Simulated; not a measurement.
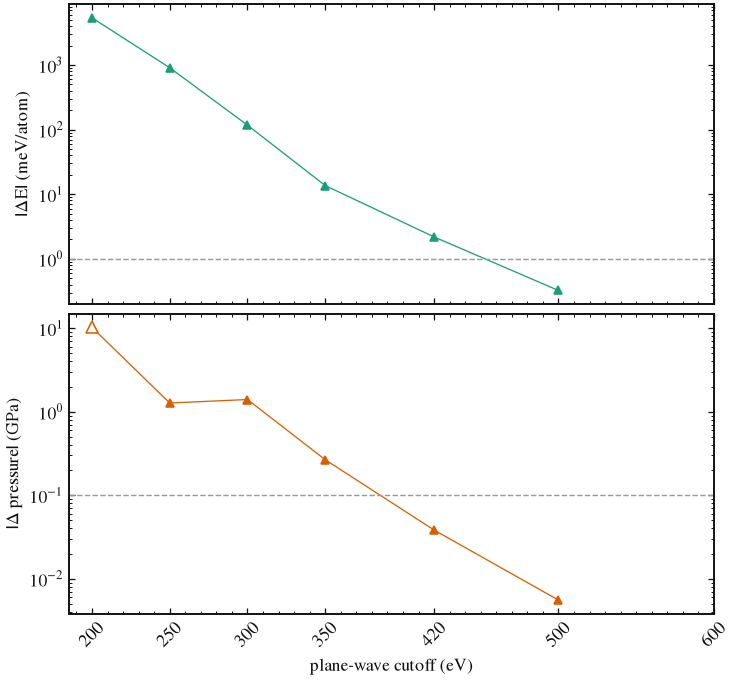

One cell, run at 7 values of the plane-wave cutoff (density cutoff scaled with it).
BRh (P6_3/mmc, 4 atoms in the cell); the program, DFT PBE, scalar-relativistic, plane waves, PAW; 15×15×10 k-mesh, Gaussian smearing of 0.1 eV.
ΔE is the free energy less its value at the largest setting, 600 eV.
Dashed lines or grey bands mark the tolerance: 1 meV/atom and 0.1 GPa.
On logarithmic panels, open markers lie below the reference value and filled ones above.
The pressure holds the program's Pulay correction for the finite basis; without it, low cutoffs would be much further off.

From which setting is the free energy converged to 1 meV/atom?

Answer. The free energy is within 1 meV/atom of the largest setting's value from 500 eV on. It is off by 5400 meV/atom at 200 eV, 120 meV/atom at 300 eV and 2.2 meV/atom at 420 eV (always above it). The smaller bases give higher energies, which fall towards the limit as the basis grows.

And the pressure, to 0.1 GPa?

Answer. The pressure is within 0.1 GPa of the largest setting's value from 420 eV on. It is off by 10 GPa at 200 eV, 1.4 GPa at 300 eV and 0.27 GPa at 350 eV.

Time and hardware: 7 timed runs behind this (PBE single point; inputs of 4 atoms) took 0.95 to 3 s of wall time each (median 1.5 s), on 2 threads (processor not recorded). The program was a development build.
